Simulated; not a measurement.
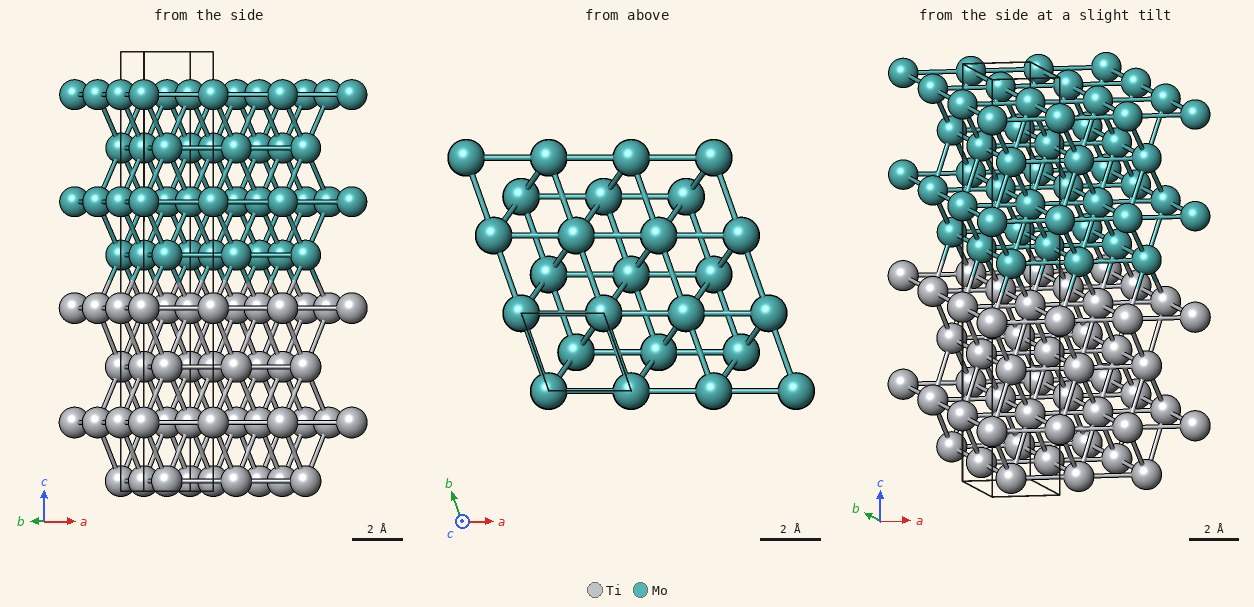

A ball-and-stick picture of a periodic stack of two materials, seen from the side, from above and from the side at a slight tilt; the box is the simulation cell in a reduced setting, and 3×3 cells are drawn in the plane (a layer on the cell's face shows at both ends).

**Give the two components and their Miller indices.**

Ti (1 1 0) (Im-3m, 4 atoms) and Mo (1 1 0) (Im-3m, 4 atoms).

**Give the in-plane cell and the period of the stack.**

The in-plane vectors are 2.78 and 2.78 Å long, those of Ti, to which Mo is strained; the stack repeats after 17.6 Å.

The atoms and the stacking vector were relaxed with DFT PBEsol, scalar-relativistic, plane waves, PAW, the in-plane cell held. The two parents, named as they started, are listed structures, not always the stable forms, and thin layers can change their stacking on relaxation.

Timing: the PBEsol cell relaxation behind this (8 atoms in its input) took 3.4 min (wall time) on one thread (processor not recorded). The program was a development build.
